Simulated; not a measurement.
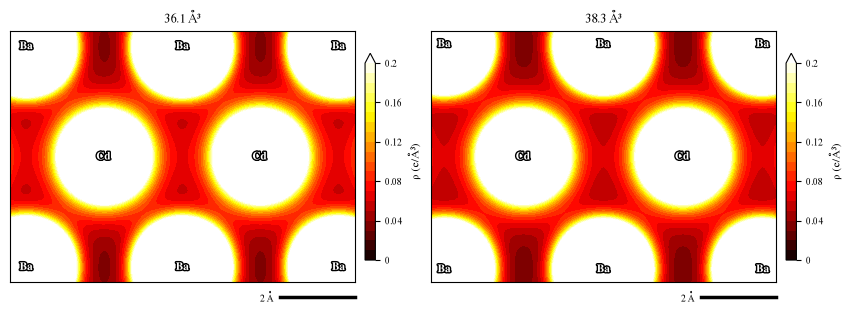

BaCd. The valence electron density of cells scaled evenly to different volumes (given per atom above each panel), on the (11̄0) plane of each (indices in the axes of the cell below), at one length scale and on one colour scale.

A structure from a database of computed crystals, not necessarily the ambient phase.

Computed with DFT PBE, scalar-relativistic, plane waves, PAW.

Core electrons are frozen (PAW), and the valence fields are smoothed inside the atomic spheres.

The largest cell:

```yaml
crystal:
  lattice:
    - [4.24785, 0.00000, 0.00000]
    - [0.00000, 4.24785, 0.00000]
    - [0.00000, 0.00000, 4.24785]
  atoms:
    - { symbol: Ba, position: [0.00000, 0.00000, 0.00000] }
    - { symbol: Cd, position: [0.50000, 0.50000, 0.50000] }
```

| volume (Å³/atom) | Ba–Cd contact in the plane (Å) | ρ at its midpoint (e/Å³) | pressure (GPa) | 
| --- | --- | --- | --- |
| 36.13 | 3.607 | 0.088 | 1.6 | 
| 37.02 | 3.637 | ? | ? | 
| 38.32 | 3.679 | 0.079 | 0.2 | 

### What values belong in the row with question marks?

Over the known rows ln ρ falls by 1.50 per Å of Ba–Cd distance (the line through the two), which gives 0.084 e/Å³ at 3.637 Å; the calculation gives 0.084 e/Å³. For the pressure, a straight line in volume between the neighbouring rows gives 1.0 GPa; the calculation gives 1.0.

Time and hardware: 3 timed runs behind this (PBE single point; inputs of 2 atoms) needed 2.8 to 3.1 s of wall time each, on one thread (processor not recorded). Launch command: `dft run input.yaml --threads 1 --pin off --max-ram 1331MiB --backend cpu --events-out ev --progress --plain --runs-dir out`. The program was a development build.
